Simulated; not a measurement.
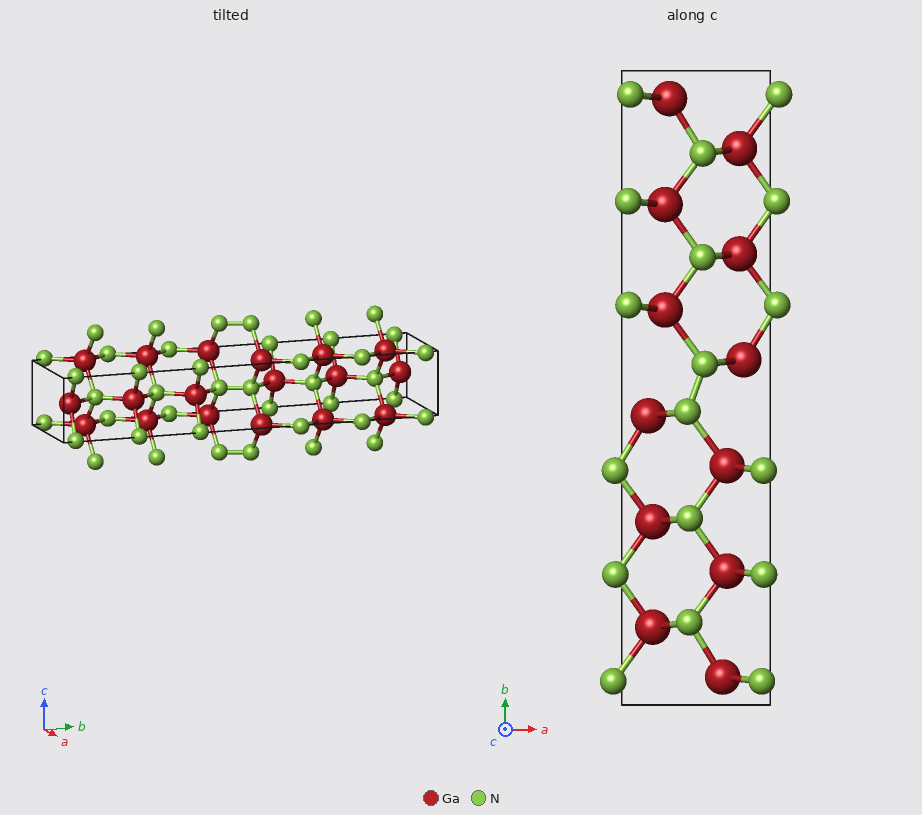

The figure gives a ball-and-stick picture of the atoms, viewed slightly off an axis and along the c axis. The edges of the conventional unit cell are marked. Some atoms of the next cells are drawn as well.

GaN, space group Pnnm (No. 58), a = 4.50 Å, b = 19.20 Å, c = 3.18 Å, α = 90.00°, β = 90.00°, γ = 90.00°.

Computational set-up: DFT PBEsol, scalar-relativistic, plane waves, PAW, a 420 eV plane-wave basis, k-points about 0.25 Å⁻¹ apart, Gaussian smearing of 0.05 eV, no spin polarisation.

Question: Does it come out as a metal, or with a gap?

Answer: A semiconductor at this level, with a gap of 0.97 eV on the k-mesh (the true edges may lie between mesh points, so the gap can be somewhat smaller).

The structure comes from a structure based on an entry of the Materials Project. It was relaxed with the program, DFT PBEsol, scalar-relativistic, plane waves, PAW under a constraint or pressure on the cell, so some stress remains.

Run time: the PBEsol cell relaxation behind this (24 atoms in its input) took 3.9 min on 2 threads of Intel Xeon 6975P-C (Granite Rapids), with a peak memory of 1.4 GiB. The host was shared, so the time is rough. The program was a development build.
